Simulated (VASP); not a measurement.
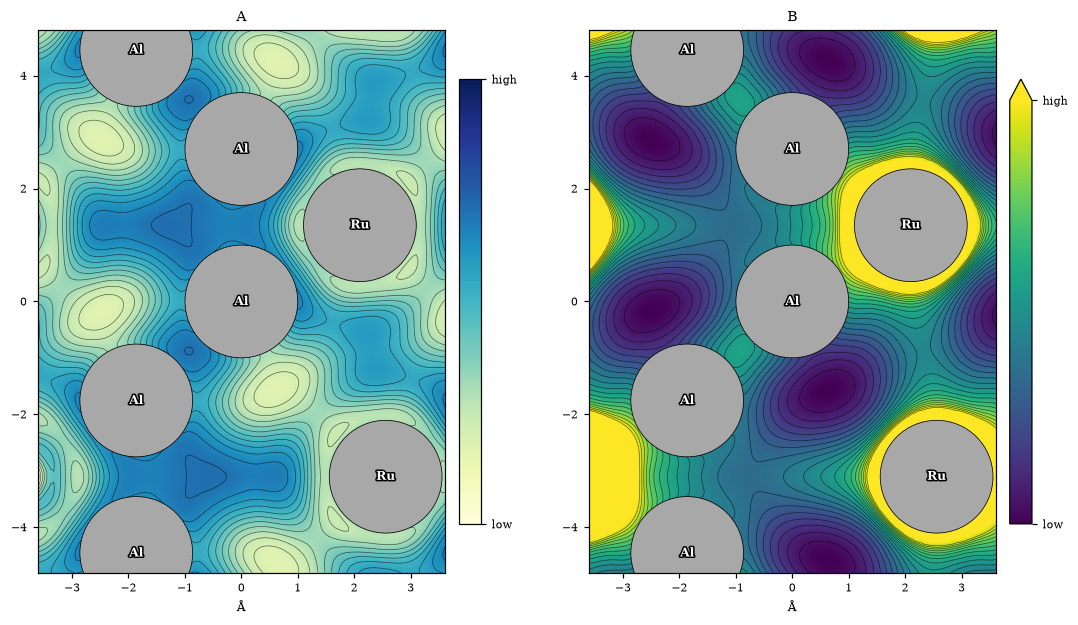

Al6Ru: 2 fields on the (100) plane of the conventional cell, with unlabelled colour scales. Grey discs cover the atomic cores.

Space group Cmcm; a cell that goes back to a database of computed crystals (as listed there, or changed since), not necessarily the ambient phase; computed pressure about 3 GPa in this cell.

Method: Kohn-Sham DFT of a periodic cell, PBE, VASP PAW PBE potentials, recommended in VASP 6.6.1.

### The panels show electron localisation function and valence pseudo-density in some order. Assign them.

Panel A: electron localisation function. Panel B: valence pseudo-density. From the grid: Al–Ru (2.50 Å): the density is about 0.44 e/Å³ at the midpoint; the ELF is about 0.45 at the midpoint. Al–Al (2.56 Å): the density is about 0.27 e/Å³ at the midpoint; the ELF peaks at about 0.70 between the atoms.

Run time: the PBE single point behind this (14 atoms in its input) took 87 s (wall time) on one MPI rank of Intel Xeon 6975P-C (Granite Rapids). Command: `mpirun -np 1 vasp_std > vasp.out`. The host was shared with other jobs.
